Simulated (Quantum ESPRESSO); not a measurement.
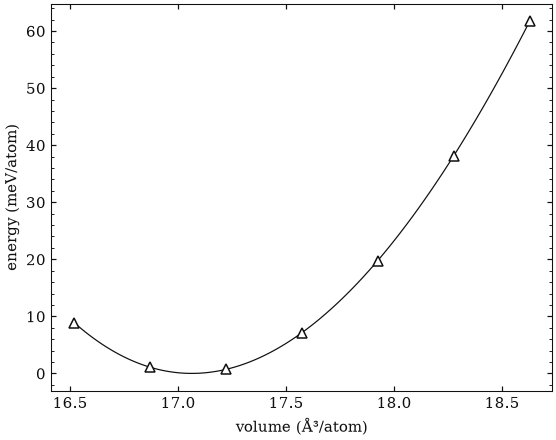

The picture above shows the energy against volume for TaTi, space group Cmmm (No. 65).

Cell as given: a = 2.819 Å, b = 2.819 Å, c = 4.684 Å, α = 90.00°, β = 90.00°, γ = 109.20°; 2 atoms.

Computed with Quantum ESPRESSO 7.5: plane-wave DFT, no spin polarisation; energies at scaled volumes of the given cell, shape and fractions fixed, counted from the fit's minimum, third-order Birch-Murnaghan fit. Level: PBEsol.

- k mesh: 10×10×6
- occupations: Fermi–Dirac
- smearing width: 0.05 eV
- potentials: GBRV 1.5 PBEsol
- wave cutoff: 761.9 eV
- density cutoff: 6095 eV

This calculation gives: equilibrium volume 17.06 Å³/atom and bulk modulus 157 GPa.

Now Ta is replaced by Mo on all its sites, which gives TiMo in the same structure. The second calculation uses wave cutoff 612.256 eV. How do these quantities change?

The equilibrium volume falls from 17.06 to 15.38 Å³/atom (−10 %) and the bulk modulus rises from 157 to 188 GPa (+20 %).

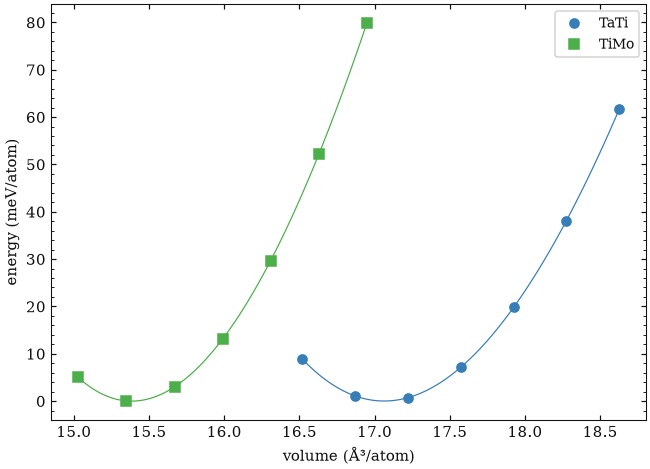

The two results together.

For both, limits of the calculation: the atomic fractions, and in a volume scan the shape, are frozen while scaling, which makes layered, chain and framework solids too stiff.

V0 and the bulk modulus come from third-order Birch–Murnaghan fits.

Of two timed runs behind this (PBEsol equation of state; inputs of 2 atoms), the shorter took 2.5 min of wall time and the longer 3.6 min, on 2 MPI ranks of AMD EPYC 7R43 (Zen 3) or AMD EPYC 9R45 (Zen 5). Launch command: `OMP_NUM_THREADS=1 mpirun -n 2 pw.x -nk 2 -in pw.in > pw.out`. The hosts were shared with other jobs.
